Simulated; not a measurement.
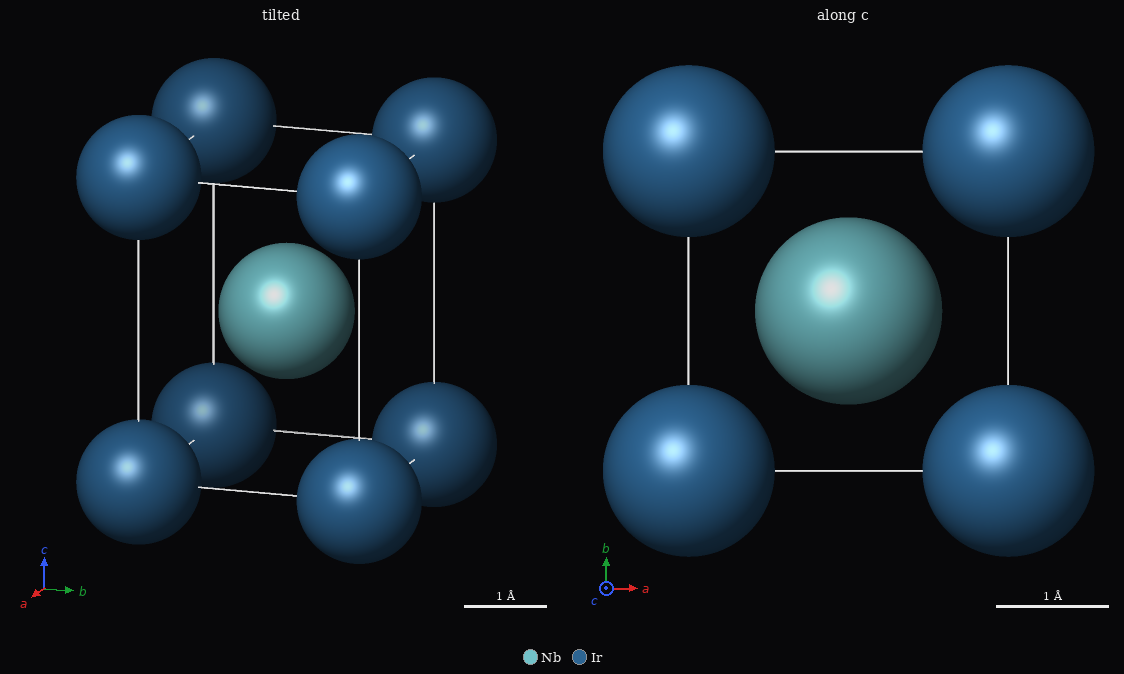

Shown here is a spheres-only view of the crystal, taken slightly off an axis and along the c axis. Atoms at the boundary of the conventional unit cell (the box) are drawn once for each face, edge or corner they touch.

NbIr, CuAu (L1₀) type, space group P4/mmm (No. 123), a = 2.874 Å, b = 2.874 Å, c = 3.890 Å, α = 90.00°, β = 90.00°, γ = 90.00°. It derives from a structure as deposited in the Crystallography Open Database. Earlier steps of the study may have refined or changed the cell and positions. It was the input of a calculation with the program.

This one geometry was computed with an electronic-structure code (DFT, plane waves, PAW) at four levels of theory: PBE with spin-orbit coupling, r2SCAN, PBEsol and PBE.

**Which level gives the highest pressure at this volume, and what does that say about its equilibrium volume?**

Highest: PBE with spin-orbit coupling (0.0 GPa) and PBE (0.0 GPa), which points to the largest equilibrium volume. Lowest, with the smallest volume: PBEsol (-8.3 GPa). Levels within 0.5 GPa of each other can't be told apart.

**How does the band gap change with the level of theory?**

All levels give a metal.

**Collect the results in a table.**

| level | cutoff (eV) | k-mesh of the run's cell | gap (eV) | pressure (GPa) |
| --- | --- | --- | --- | --- |
| PBE with spin-orbit coupling | 420 | 14×14×12 | metal | 0.0 |
| r2SCAN | 500 | 14×14×12 | metal | -3.7 |
| PBEsol | 420 | 14×14×12 | metal | -8.3 |
| PBE | 420 | 14×14×12 | metal | 0.0 |

Gaps are taken on the k-mesh, the band path or extra points of each run.

Wall time of the runs with 2 atoms in the input: PBE single point, 33 s; PBEsol single point, 34 s; r2SCAN single point, 69 s; PBE single point with spin-orbit coupling, 85 s. They ran on one thread of Arm Neoverse V1. Launch command: `dft run input.yaml --threads 1 --pin off --max-ram 2560MiB --backend cpu --events-out ev --progress --plain --runs-dir out`. This isn't a like-for-like benchmark. The hosts were shared with other jobs. The program was a development build.
